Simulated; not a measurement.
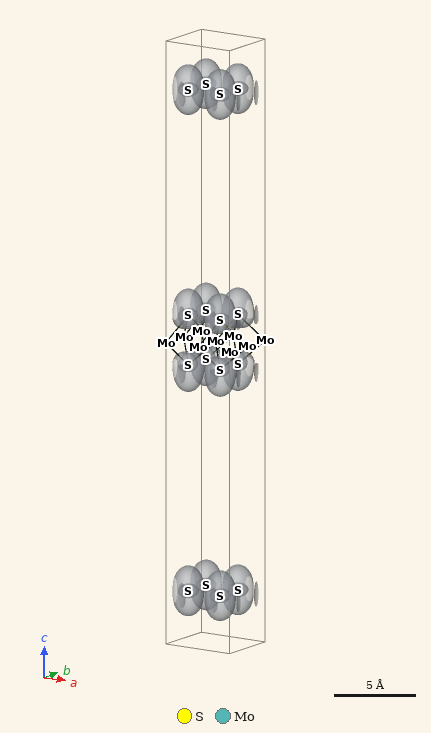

*MoS₄ (slab). Isosurface of the ELF at 0.75 (grey), seen slightly off an axis. Core shells and regions of very low density are left out. Sticks mark near contacts.*

Computed without spin polarisation.

Computed with DFT PBEsol, scalar-relativistic, plane waves, PAW.

Question: What do the ELF domains correspond to?

Answer: The ELF exceeds this value in four regions wrapped around S (the valence shell of each), counted in one cell of 5 atoms. Counts are for one cell; the picture repeats the cell along the surface.

Values along some short contacts:
Mo–S (2.39 Å): the ELF peaks at about 0.85 in the valence shell of S, 0.8 Å from its nucleus, and is about 0.45 at the midpoint.

Question: Does the calculation make it a metal, or give it a gap?

Answer: It is gapless in this calculation (a metal or semimetal).

Time and hardware: a run of the PBEsol relaxation behind this (5 atoms in its input) needed 28 s of wall time on 2 threads of Intel Xeon at 2.5 GHz (Skylake/Cascade Lake), with a peak memory of 0.63 GiB. The host was shared, so the time is rough. The program was a development build.
